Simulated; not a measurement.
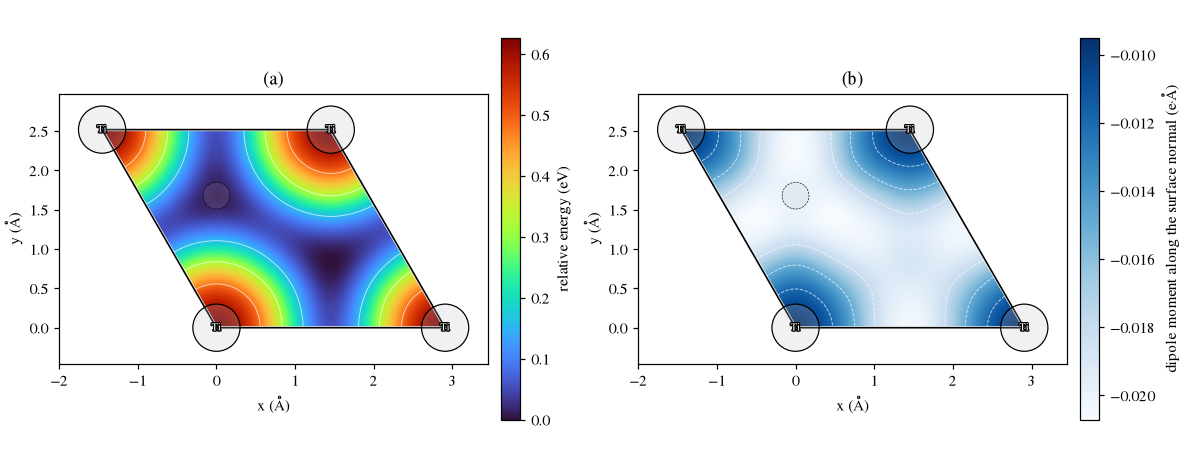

Si on a Ti(111) slab cut from the Fm-3m phase, its upper half relaxed before the scan (3 atoms of substrate and one adsorbate in a 1 × 1 cell). Si is moved over the surface cell; relaxed at each place: the height of the adsorbate's atoms; substrate rigid; the origin of the map has the adsorbate above Ti3. Places are given modulo a cell vector. The map is drawn in real space over the plane of the surface. Grid: 6 × 6 points; 10 points were computed and 26 follow by symmetry. All energies are given in eV relative to the lowest grid point. With one adsorbate in each 1 × 1 cell, its nearest image is 2.9 Å away, so neighbouring adsorbates interact. Method: DFT PBE, scalar-relativistic, plane waves, PAW. Settings: cutoff 420 eV, k-mesh 9×9×1, gaussian smearing 0.1 eV, no spin polarisation.

Panel (a) is the energy; panel (b) is the computed dipole moment along the surface normal, in e·Å.

The picture shows a smooth colour map with a few white contour lines, labelled circles for the atoms of the top layer and small ones for the second layer, the outline of one cell of the plane. Between grid points the surface is interpolated.

Q: How does the dipole moment along the surface normal vary over the map, and what is it at the lowest grid point?

A: It runs from −0.02 e·Å at a bridge site between two Ti atoms, (0/6, 3/6) of the cell vectors to −0.01 e·Å at the top site over a surface Ti atom, (0/6, 0/6) of the cell vectors. At the lowest grid point, a threefold hollow over a third-layer Ti atom, (4/6, 2/6) of the cell vectors, it is −0.02 e·Å.

| second ↓, first → | 0/6 | 1/6 | 2/6 | 3/6 | 4/6 | 5/6 |
| --- | --- | --- | --- | --- | --- | --- |
| 5/6 | −0.01 | −0.02 | −0.02 | −0.02 | −0.02 | −0.01 |
| 4/6 | −0.02 | −0.02 | −0.02 | −0.02 | −0.02 | −0.02 |
| 3/6 | −0.02 | −0.02 | −0.02 | −0.02 | −0.02 | −0.02 |
| 2/6 | −0.02 | −0.02 | −0.02 | −0.02 | −0.02 | −0.02 |
| 1/6 | −0.01 | −0.01 | −0.02 | −0.02 | −0.02 | −0.02 |
| 0/6 | −0.01 | −0.01 | −0.02 | −0.02 | −0.02 | −0.01 |

PAW datasets: the set soft_1.

The run behind this (4 atoms in its input) took 2.5 min (wall time) on one thread of Intel Xeon 6975P-C (Granite Rapids). The command was `dft run input.yaml --threads 1 --pin off --max-ram 3072MiB --backend cpu --events-out ev --progress --plain --runs-dir out`. The host was shared, so the time is rough. The program was a development build.
